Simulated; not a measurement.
**Run report: Al8In8Sb15As (charge +1), geometry relaxation (part 1 of 3)**

Al8In8Sb15As (defect cell, 32 atoms in the cell, total charge +1), computed with DFT PBE, scalar-relativistic, plane waves, PAW, spin-polarised.

The structure derives from a Materials Project entry. It belongs to a series of runs on one base structure; here: As on a Sb site (g), charge +1, atoms relaxed at the host's cell.

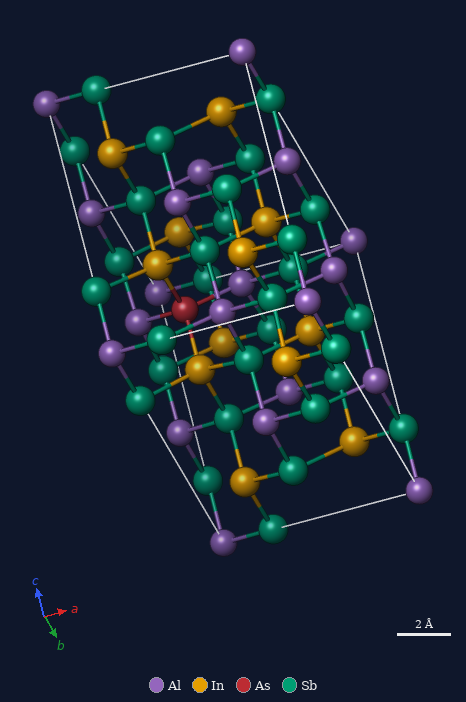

Figure 1. The structure as given in the input (ball-and-stick view of the cell of the calculation, seen at an oblique angle). An atom can appear more than once, as a periodic image.

### Results in brief

| quantity | value |
| --- | --- |
| outcome | converged |
| electrons treated | 367 |
| free energy | −151216.6961 eV |
| Fermi energy | 5.727 eV |
| gap on the k-point mesh | none (metallic) |
| net moment of the cell | 0.96 μB |
| integrated absolute moment | 0.98 μB |
| final volume | 1059.59 Å³ |
| largest force (length of the vector) at the end | 0.008 eV/Å |
| hardware | 4 threads of Intel Xeon (Sapphire Rapids), 32 GiB of memory available, shared host |
| wall time | 3.2 min (CPU time 12 min) |
| peak memory | 4.6 GiB |

The cell is charged and computed with a neutralising background, so its energy and pressure depend on the cell and aren't those of a real crystal.

### Input file
```yaml
crystal:
  lattice:
    - [0.0, 9.0766373438, 6.4307108723]
    - [9.0766373438, 0.0, -6.4307108723]
    - [-9.0766373438, 0.0, -6.4307108723]
  atoms:
    - { symbol: Al, position: [0.0008654721, 0.2511157686, 0.7513498311] }
    - { symbol: Al, position: [0.4991345279, 1.0004843591, 0.5002502965] }
    - { symbol: Al, position: [0.0141978646, 0.5008178778, 0.5008178778], spin: 0.2 }
    - { symbol: Al, position: [-0.0020793329, -0.0007193085, 0.9992806915] }
    - { symbol: Al, position: [0.4858021354, 0.7366200132, 0.7366200132], spin: 0.2 }
    - { symbol: Al, position: [0.5020793329, 0.2513600244, 0.2513600244] }
    - { symbol: Al, position: [0.0008654721, 0.7513498311, 0.2511157686] }
    - { symbol: Al, position: [0.4991345279, 0.5002502965, 1.0004843591] }
    - { symbol: In, position: [0.25, 0.2620663686, 0.500586284], spin: 0.2 }
    - { symbol: In, position: [0.7489171039, -0.0007559348, 0.2477332212] }
    - { symbol: In, position: [0.25, 0.500586284, 0.2620663686], spin: 0.2 }
    - { symbol: In, position: [0.25, 0.0007251031, 0.7491110893] }
    - { symbol: In, position: [0.7510828961, 0.7488161172, 0.5003269612] }
    - { symbol: In, position: [0.7489171039, 0.2477332212, -0.0007559348] }
    - { symbol: In, position: [0.25, 0.7491110893, 0.0007251031] }
    - { symbol: In, position: [0.7510828961, 0.5003269612, 0.7488161172] }
    - { symbol: As, position: [0.25, 0.5092982632, 0.5092982632], spin: 0.2 }
    - { symbol: Sb, position: [0.7547892093, 0.2617037938, 0.2617037938] }
    - { symbol: Sb, position: [0.25, 0.7571932259, 0.2602372686] }
    - { symbol: Sb, position: [0.25, 0.2602372686, 0.7571932259] }
    - { symbol: Sb, position: [0.75, 0.008431683, 0.508431683] }
    - { symbol: Sb, position: [0.75, 0.508431683, 0.008431683] }
    - { symbol: Sb, position: [0.25, 0.0087579641, 0.0087579641] }
    - { symbol: Sb, position: [0.7452107907, 0.7569145845, 0.7569145845] }
    - { symbol: Sb, position: [0.0020089593, 0.9946910402, 0.2433519535] }
    - { symbol: Sb, position: [0.4980027826, 0.7393981682, 0.987142311] }
    - { symbol: Sb, position: [0.0020089593, 0.2433519535, 0.9946910402] }
    - { symbol: Sb, position: [0.0019972174, 0.7391395284, 0.4913953855] }
    - { symbol: Sb, position: [0.4979910407, 0.4913429942, 0.2426820809] }
    - { symbol: Sb, position: [0.4980027826, 0.987142311, 0.7393981682] }
    - { symbol: Sb, position: [0.0019972174, 0.4913953855, 0.7391395284] }
    - { symbol: Sb, position: [0.4979910407, 0.2426820809, 0.4913429942] }
  host:
    lattice:
      - [4.5383186719, 0.0, 0.0]
      - [0.0, 4.5383186719, 0.0]
      - [0.0, 0.0, 6.4307108723]
    atoms:
      - { symbol: Al, position: [0.0, 0.0, 0.0] }
      - { symbol: In, position: [0.5, 0.5, 0.5] }
      - { symbol: Sb, position: [0.0, 0.5, 0.2323865337] }
      - { symbol: Sb, position: [0.5, 0.0, 0.7676134663] }
total_charge: 1
basis:
  ecutwfc: 420
  xc_grid: 2
kpoints:
  mp_grid: { grid: [2, 2, 2], shift: [0.5, 0.5, 0.5] }
hamiltonian:
  xc: pbe
scf:
  occupations: { method: gaussian, width: 0.02 }
output:
  forces: true
  stress: false
  eigenvalues: true
  populations: true
  charged_corrections:
    defect_position: [0.25, 0.50880673, 0.50880673]
    epsilon: [[18.0148, 0.0, 0.0], [0.0, 18.0148, 0.0], [0.0, 0.0, 16.9512]]
  write_density: true
  write_potential: true
  elf: true
  volumetric_format: npy
magnetization:
  spin_polarized: true
relax:
  adjacent_minimum: "off"
  f_tol: 0.025
  max_steps: 45
```

Run as:
```bash
dft run input.yaml --threads 4 --pin off --max-ram 10240MiB --backend cpu --events-out ev --progress --plain --runs-dir out
```

### The program's output
```
Engine: dft, x86_64-unknown-linux-gnu
Pseudopotentials: kind: paw
Pseudopotential: Al, paw, valence charge 3, recommended cutoff 420 eV (normal), Al.paw
Pseudopotential: In, paw, valence charge 13, recommended cutoff 420 eV (normal), In.paw
Pseudopotential: As, paw, valence charge 15, recommended cutoff 420 eV (normal), As.paw
Pseudopotential: Sb, paw, valence charge 15, recommended cutoff 420 eV (normal), Sb.paw
Functional definition: PBE
  parameter kappa = 0.804
  parameter beta = 0.06672455060314922
  exchange = pbe_x(kappa = kappa, mu = beta*pi^2/3)
  correlation = pbe_c(beta = beta)
Crystal: 32 atoms, lattice volume = 1059.593 Å³
Basis set: ecut = 420 eV, 20833 PW (Γ), exchange–correlation on 150×150×150 points (8 copies of the dense FFT grid, shifted against one another)
Bands: 221, of which v1, the nominal top of the filled ones, is band 184 counted from 1 (183 counted from 0)
Symmetry: 4 space group operations
Space group: Fmm2 (ITA 42), of the structure as read, at distance tolerance 1.0e-4 Å
Magnetic group: BNS 42.219 (UNI 317), of the structure as read, at distance tolerance 1.0e-4 Å
k-points: 3 of 8 (time reversal used)
Non-local potential: Al, projectors of the file, l = 0: 2, l = 1: 2, l = 2: 1
Non-local potential: In, projectors of the file, l = 0: 2, l = 1: 2, l = 2: 2, l = 3: 2
Non-local potential: As, projectors of the file, l = 0: 2, l = 1: 2, l = 2: 3, l = 3: 1
Non-local potential: Sb, projectors of the file, l = 0: 2, l = 1: 2, l = 2: 2, l = 3: 2
PAW form: soft (Blöchl's): semilocal exchange-correlation on the pseudo side does not see the compensation charge
PAW one-centre angular grid: Al, 110 points (default); XC on 64 Gauss nodes
PAW one-centre angular grid: In, 590 points (default); XC on 64 Gauss nodes
PAW one-centre angular grid: As, 590 points (default); XC on 64 Gauss nodes
PAW one-centre angular grid: Sb, 590 points (default); XC on 64 Gauss nodes
Initial density: superposition of atomic densities (chi_scale 0.1, normalization cell)
Starting moments: Σ|m| = 1 μB on 5 of 32 sites
Initial wavefunctions: pseudopotential atomic-orbital guess
Functional: x = pbe(κ = 0.804, μ = 0.2195149727645171), c = pbe(β = 0.06672455060314922)
iter 1 solved again at ethr=2.45e-3 eV; its pass at ethr=3.10e-3 eV (dr2=8.98e0 eV) is discarded
SCF iter   1: F=—  HF=-151218.381144 eV  |F-HF|=—  |Δ(HF+E_count)|=         —  Δρ=1.30e-2 (↑1.27e-2 ↓1.30e-2)  dr2=8.94e0  dr2_m=1.00e-1  M=0.161 μB ∫|m|=0.198 μB  β_m=0.30  ethr=2.45e-3  ⟨swp⟩=2.3  Hψ=6861  notcnv=0
preconditioner: auto → Kerker (q_TF=auto, 2.286 Å⁻¹)  [metal: Δε(μ)=0.019 eV  Ē_g=10.943 eV  σ=0.020 eV  W_gap=0.48  n_scr=200 (ndim 8)  ℏωp=16.4 eV  f_vac=0.001  D(μ)=47.92/eV (n_scr^D=428)]
spin=Collinear: Kerker preconditioning applied to the charge; magnetization (m = ρ↑ − ρ↓) channel mixes plain (no charge-response kernel on spin).
SCF iter   2: F=—  HF=-151217.714062 eV  |F-HF|=—  |Δ(HF+E_count)|=   6.67e-1  Δρ=1.02e-2 (↑1.00e-2 ↓1.02e-2)  dr2=5.65e0  dr2_m=4.98e-2  M=0.182 μB ∫|m|=0.203 μB  β_m=0.30  ethr=2.44e-3  ⟨swp⟩=1.0  Hψ=1326  notcnv=0
SCF iter   3: F=—  HF=-151216.600297 eV  |F-HF|=—  |Δ(HF+E_count)|=    1.11e0  Δρ=2.84e-3 (↑2.44e-3 ↓2.84e-3)  dr2=3.55e-1  dr2_m=2.45e-2  M=0.247 μB ∫|m|=0.254 μB  β_m=0.30  ethr=1.54e-3  ⟨swp⟩=4.0  Hψ=2159  notcnv=0
SCF iter   4: F=—  HF=-151216.587727 eV  |F-HF|=—  |Δ(HF+E_count)|=   1.26e-2  Δρ=1.96e-3 (↑1.75e-3 ↓1.96e-3)  dr2=1.85e-1  dr2_m=1.23e-2  M=0.266 μB ∫|m|=0.270 μB  β_m=0.30  ethr=9.67e-5  ⟨swp⟩=2.0  Hψ=2668  notcnv=0  defer=188
SCF iter   5: F=—  HF=-151216.650426 eV  |F-HF|=—  |Δ(HF+E_count)|=   6.27e-2  Δρ=1.36e-3 (↑1.36e-3 ↓1.21e-3)  dr2=4.91e-2  dr2_m=6.19e-3  M=0.285 μB ∫|m|=0.288 μB  β_m=0.30  ethr=5.04e-5  ⟨swp⟩=2.3  Hψ=2278  notcnv=0  defer=188
SCF iter   6: F=—  HF=-151216.676260 eV  |F-HF|=—  |Δ(HF+E_count)|=   2.58e-2  Δρ=7.26e-4 (↑7.26e-4 ↓6.28e-4)  dr2=5.20e-3  dr2_m=3.13e-3  M=0.319 μB ∫|m|=0.322 μB  β_m=0.30  ethr=1.34e-5  ⟨swp⟩=2.0  Hψ=2276  notcnv=0  defer=188
SCF iter   7: F=—  HF=-151216.680730 eV  |F-HF|=—  |Δ(HF+E_count)|=   4.47e-3  Δρ=5.32e-4 (↑5.32e-4 ↓5.06e-4)  dr2=2.86e-3  dr2_m=1.61e-3  M=0.359 μB ∫|m|=0.361 μB  β_m=0.30  ethr=1.42e-6  ⟨swp⟩=2.0  Hψ=2229  notcnv=0  defer=188
Mixer restart at iter 7: flushing history
spin-set hold released at iteration 7 (site moments contracting): the magnetisation degrees of freedom join the quasi-Newton model from the next iteration; the mixer history was flushed
SCF iter   8: F=—  HF=-151216.682430 eV  |F-HF|=—  |Δ(HF+E_count)|=   1.70e-3  Δρ=3.91e-4 (↑3.91e-4 ↓3.83e-4)  dr2=1.89e-3  dr2_m=8.69e-4  M=0.406 μB ∫|m|=0.407 μB  β_m=0.63  ethr=7.80e-7  ⟨swp⟩=2.0  Hψ=1315  notcnv=0  defer=188
SCF iter   9: F=—  HF=-151216.686115 eV  |F-HF|=—  |Δ(HF+E_count)|=   3.69e-3  Δρ=1.68e-4 (↑1.68e-4 ↓1.46e-4)  dr2=2.78e-4  dr2_m=2.07e-4  M=0.622 μB ∫|m|=0.625 μB  β_m=0.70  ethr=5.15e-7  ⟨swp⟩=2.0  Hψ=1943  notcnv=0  defer=188
SCF iter  10: F=—  HF=-151216.687179 eV  |F-HF|=—  |Δ(HF+E_count)|=   1.06e-3  Δρ=1.62e-4 (↑1.62e-4 ↓1.46e-4)  dr2=1.70e-4  dr2_m=2.19e-4  M=0.774 μB ∫|m|=0.778 μB  β_m=0.85  ethr=7.56e-8  ⟨swp⟩=2.0  Hψ=2272  notcnv=0  defer=188
SCF iter  11: F=—  HF=-151216.688421 eV  |F-HF|=—  |Δ(HF+E_count)|=   1.24e-3  Δρ=8.11e-5 (↑8.11e-5 ↓7.13e-5)  dr2=1.28e-4  dr2_m=5.13e-5  M=0.943 μB ∫|m|=0.952 μB  β_m=0.92  ethr=4.63e-8  ⟨swp⟩=2.5  Hψ=2270  notcnv=0  defer=188
SCF iter  12: F=—  HF=-151216.688624 eV  |F-HF|=—  |Δ(HF+E_count)|=   2.03e-4  Δρ=3.83e-5 (↑2.07e-5 ↓3.83e-5)  dr2=3.08e-5  dr2_m=6.23e-6  M=0.980 μB ∫|m|=0.995 μB  β_m=0.94  ethr=3.47e-8  ⟨swp⟩=2.2  Hψ=2240  notcnv=0  defer=188
SCF iter  13: F=—  HF=-151216.688633 eV  |F-HF|=—  |Δ(HF+E_count)|=   8.86e-6  Δρ=1.48e-5 (↑8.05e-6 ↓1.48e-5)  dr2=1.13e-5  dr2_m=7.12e-7  M=0.976 μB ∫|m|=0.990 μB  β_m=0.97  ethr=4.26e-9  ⟨swp⟩=17.5  Hψ=12736  notcnv=0
SCF iter  14: F=—  HF=-151216.688634 eV  |F-HF|=—  |Δ(HF+E_count)|=   9.01e-7  Δρ=1.17e-5 (↑1.12e-5 ↓1.17e-5)  dr2=2.15e-6  dr2_m=1.07e-6  M=0.981 μB ∫|m|=0.996 μB  β_m=0.88  ethr=3.09e-9  ⟨swp⟩=11.8  Hψ=9729  notcnv=0
SCF iter  15: F=—  HF=-151216.688636 eV  |F-HF|=—  |Δ(HF+E_count)|=   2.08e-6  Δρ=4.18e-6 (↑3.59e-6 ↓4.18e-6)  dr2=4.08e-7  dr2_m=1.23e-7  M=0.979 μB ∫|m|=0.994 μB  β_m=0.94  ethr=5.86e-10  ⟨swp⟩=9.7  Hψ=8536  notcnv=0
SCF iter  16: F=—  HF=-151216.688636 eV  |F-HF|=—  |Δ(HF+E_count)|=   2.08e-7  Δρ=5.34e-6 (↑5.34e-6 ↓4.92e-6)  dr2=1.83e-7  dr2_m=2.45e-7  M=0.977 μB ∫|m|=0.991 μB  β_m=0.84  ethr=1.11e-10  ⟨swp⟩=10.7  Hψ=8956  notcnv=0
SCF iter  17: F=-151216.688637 eV  HF=-151216.688637 eV  |F-HF|=1.84e-8  |Δ(HF+E_count)|=   6.56e-7  Δρ=1.03e-6 (↑1.03e-6 ↓9.19e-7)  dr2=1.93e-8  dr2_m=7.81e-9  M=0.978 μB ∫|m|=0.993 μB  ethr=5.00e-11  ⟨swp⟩=9.0  Hψ=7944  notcnv=0
SCF 1 converged in 17 iterations: F = -151216.688637 eV  dr2 = 1.93e-8
  greatest PAW one-centre occupation: 0.999 electrons in one spin orbital (limit 2), on the As atom at site 16 (counted from 0), in its partial waves of l = 2
relax step   1: F+E_penalty+E_count = -151216.68863664 eV  Δ(F+E_penalty+E_count) = +0.000e0 eV  max|allowed force component| = 9.362e-2 eV/Å  Δτ_max = 0.0000 Å  (17 SCF iters, dr2 threshold 1.56e-5 eV, accepted)
Initial density: handed on by an earlier stage of this run
Starting moments: Σ|m| = 1 μB on 5 of 32 sites; this step starts from the density that it was given
Initial wavefunctions: those handed on with the density
iter 1 solved again at ethr=1.92e-6 eV; its pass at ethr=3.10e-3 eV (dr2=7.04e-3 eV) is discarded
SCF iter   1: F=—  HF=-151216.689926 eV  |F-HF|=—  |Δ(HF+E_count)|=         —  Δρ=5.29e-4 (↑4.74e-4 ↓5.29e-4)  dr2=7.28e-3  dr2_m=1.47e-4  M=0.930 μB ∫|m|=0.949 μB  β_m=0.30  ethr=1.92e-6  ⟨swp⟩=3.0  Hψ=3643  notcnv=0  defer=188
preconditioner: auto → Kerker (q_TF=auto, 2.286 Å⁻¹)  [metal: Δε(μ)=0.010 eV  Ē_g=11.051 eV  σ=0.020 eV  W_gap=0.28  n_scr=200 (ndim 8)  ℏωp=16.4 eV  f_vac=0.062  D(μ)=37.46/eV (n_scr^D=320)]
spin=Collinear: Kerker preconditioning applied to the charge; magnetization (m = ρ↑ − ρ↓) channel mixes plain (no charge-response kernel on spin).
SCF iter   2: F=—  HF=-151216.689373 eV  |F-HF|=—  |Δ(HF+E_count)|=   5.53e-4  Δρ=3.79e-4 (↑3.42e-4 ↓3.79e-4)  dr2=4.34e-3  dr2_m=7.77e-5  M=0.929 μB ∫|m|=0.948 μB  β_m=0.65  ethr=1.92e-6  ⟨swp⟩=1.0  Hψ=1138  notcnv=0  defer=188
SCF iter   3: F=—  HF=-151216.688913 eV  |F-HF|=—  |Δ(HF+E_count)|=   4.60e-4  Δρ=5.23e-5 (↑5.16e-5 ↓5.23e-5)  dr2=2.92e-4  dr2_m=6.22e-7  M=0.925 μB ∫|m|=0.942 μB  β_m=0.81  ethr=1.18e-6  ⟨swp⟩=2.0  Hψ=1710  notcnv=0  defer=188
SCF iter   4: F=—  HF=-151216.688911 eV  |F-HF|=—  |Δ(HF+E_count)|=   2.23e-6  Δρ=1.72e-5 (↑1.67e-5 ↓1.72e-5)  dr2=5.36e-5  dr2_m=1.18e-7  M=0.923 μB ∫|m|=0.940 μB  β_m=0.82  ethr=7.95e-8  ⟨swp⟩=2.0  Hψ=2240  notcnv=0  defer=188
SCF iter   5: F=—  HF=-151216.689286 eV  |F-HF|=—  |Δ(HF+E_count)|=   3.75e-4  Δρ=1.02e-5 (↑9.90e-6 ↓1.02e-5)  dr2=1.72e-5  dr2_m=3.32e-8  M=0.921 μB ∫|m|=0.938 μB  β_m=0.81  ethr=1.46e-8  ⟨swp⟩=2.0  Hψ=2234  notcnv=0  defer=188
SCF iter   6: F=—  HF=-151216.689287 eV  |F-HF|=—  |Δ(HF+E_count)|=   8.78e-7  Δρ=4.86e-6 (↑4.60e-6 ↓4.86e-6)  dr2=4.03e-6  dr2_m=1.05e-8  M=0.920 μB ∫|m|=0.937 μB  β_m=0.90  ethr=4.69e-9  ⟨swp⟩=2.0  Hψ=2240  notcnv=0  defer=188
SCF iter   7: F=—  HF=-151216.689288 eV  |F-HF|=—  |Δ(HF+E_count)|=   8.55e-7  Δρ=1.88e-6 (↑1.88e-6 ↓1.83e-6)  dr2=4.47e-7  dr2_m=1.18e-9  M=0.918 μB ∫|m|=0.936 μB  β_m=0.95  ethr=1.10e-9  ⟨swp⟩=2.0  Hψ=2240  notcnv=0  defer=188
SCF iter   8: F=-151216.689288 eV  HF=-151216.689288 eV  |F-HF|=1.71e-8  |Δ(HF+E_count)|=   1.90e-7  Δρ=7.25e-7 (↑7.22e-7 ↓7.25e-7)  dr2=5.79e-8  dr2_m=3.38e-11  M=0.918 μB ∫|m|=0.935 μB  ethr=2.72e-11  ⟨swp⟩=16.0  Hψ=9306  notcnv=0
SCF 2 converged in 8 iterations: F = -151216.689288 eV  dr2 = 5.79e-8
relax step   2: F+E_penalty+E_count = -151216.68928794 eV  Δ(F+E_penalty+E_count) = -6.513e-4 eV  max|allowed force component| = 9.871e-2 eV/Å  Δτ_max = 0.0236 Å  (8 SCF iters, accepted)
SCF iter   1: F=—  HF=-151216.695992 eV  |F-HF|=—  |Δ(HF+E_count)|=         —  Δρ=2.43e-4 (↑2.23e-4 ↓2.43e-4)  dr2=1.85e-3  dr2_m=2.66e-5  M=0.950 μB ∫|m|=0.965 μB  β_m=0.30  ethr=4.16e-6  ⟨swp⟩=3.0  Hψ=3332  notcnv=0  defer=188
preconditioner: auto → Kerker (q_TF=auto, 2.286 Å⁻¹)  [metal: Δε(μ)=0.007 eV  Ē_g=11.056 eV  σ=0.020 eV  W_gap=0.19  n_scr=200 (ndim 8)  ℏωp=16.4 eV  f_vac=0.061  D(μ)=39.02/eV (n_scr^D=320)]
spin=Collinear: Kerker preconditioning applied to the charge; magnetization (m = ρ↑ − ρ↓) channel mixes plain (no charge-response kernel on spin).
SCF iter   2: F=—  HF=-151216.695825 eV  |F-HF|=—  |Δ(HF+E_count)|=   1.67e-4  Δρ=1.72e-4 (↑1.59e-4 ↓1.72e-4)  dr2=1.11e-3  dr2_m=1.43e-5  M=0.952 μB ∫|m|=0.967 μB  β_m=0.65  ethr=5.04e-7  ⟨swp⟩=1.0  Hψ=1530  notcnv=0  defer=188
SCF iter   3: F=—  HF=-151216.695682 eV  |F-HF|=—  |Δ(HF+E_count)|=   1.43e-4  Δρ=2.49e-5 (↑2.47e-5 ↓2.49e-5)  dr2=8.14e-5  dr2_m=1.79e-7  M=0.956 μB ∫|m|=0.971 μB  β_m=0.79  ethr=3.02e-7  ⟨swp⟩=2.0  Hψ=2162  notcnv=0  defer=188
SCF iter   4: F=—  HF=-151216.696048 eV  |F-HF|=—  |Δ(HF+E_count)|=   3.67e-4  Δρ=9.40e-6 (↑8.96e-6 ↓9.40e-6)  dr2=1.31e-5  dr2_m=3.42e-8  M=0.957 μB ∫|m|=0.973 μB  β_m=0.89  ethr=2.22e-8  ⟨swp⟩=2.0  Hψ=1424  notcnv=0  defer=188
SCF iter   5: F=—  HF=-151216.696050 eV  |F-HF|=—  |Δ(HF+E_count)|=   1.23e-6  Δρ=3.75e-6 (↑3.72e-6 ↓3.75e-6)  dr2=2.34e-6  dr2_m=5.01e-10  M=0.958 μB ∫|m|=0.974 μB  β_m=0.95  ethr=3.58e-9  ⟨swp⟩=2.0  Hψ=1698  notcnv=0  defer=188
SCF iter   6: F=—  HF=-151216.696050 eV  |F-HF|=—  |Δ(HF+E_count)|=   5.36e-7  Δρ=1.42e-6 (↑1.42e-6 ↓1.42e-6)  dr2=2.66e-7  dr2_m=2.35e-10  M=0.958 μB ∫|m|=0.974 μB  β_m=0.93  ethr=6.38e-10  ⟨swp⟩=2.0  Hψ=2240  notcnv=0  defer=188
SCF iter   7: F=-151216.696050 eV  HF=-151216.696050 eV  |F-HF|=2.75e-8  |Δ(HF+E_count)|=   5.72e-8  Δρ=8.07e-7 (↑8.07e-7 ↓8.03e-7)  dr2=7.32e-8  dr2_m=7.73e-11  M=0.958 μB ∫|m|=0.974 μB  ethr=2.72e-11  ⟨swp⟩=15.7  Hψ=10069  notcnv=0
SCF 3 converged in 7 iterations: F = -151216.696050 eV  dr2 = 7.32e-8
relax step   3: F+E_penalty+E_count = -151216.69605019 eV  Δ(F+E_penalty+E_count) = -6.762e-3 eV  max|allowed force component| = 7.902e-3 eV/Å  Δτ_max = 0.0135 Å  (7 SCF iters, accepted)
```

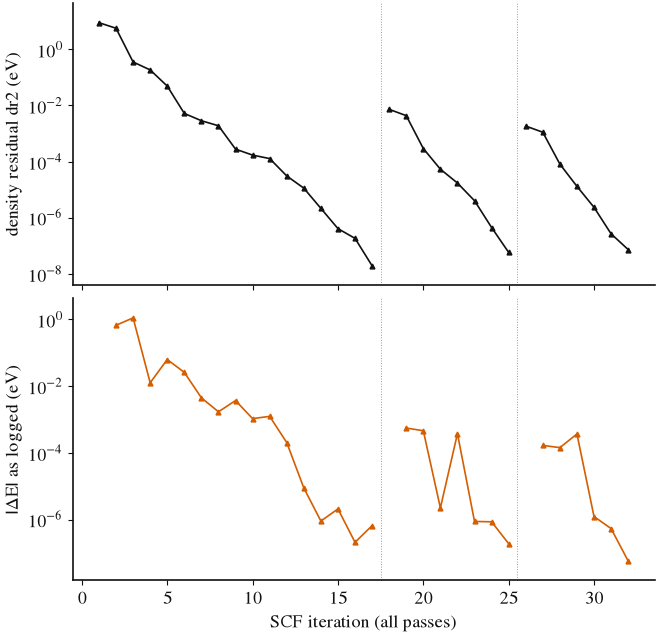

Figure 2. Convergence of the self-consistent field: density residual dr2 and size of the energy change against the SCF iteration. The dotted lines part the SCF passes of the relaxation: geometry steps, rejected trials and re-solves on a re-selected basis. The passes take 17, 8 and 7 iterations.

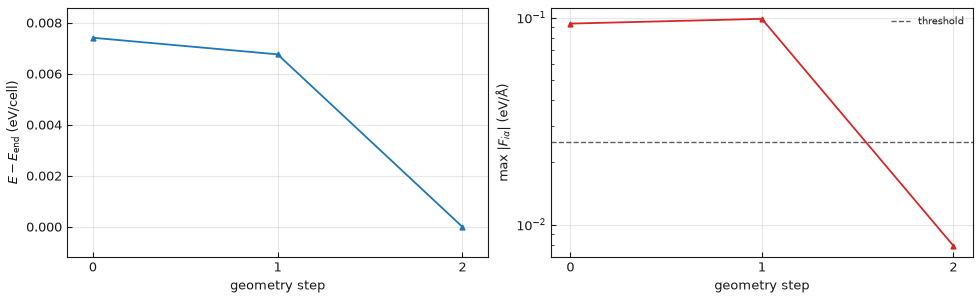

Figure 3. Progress of the relaxation, step by step (the first geometry is step 0 here and step 1 in the log).
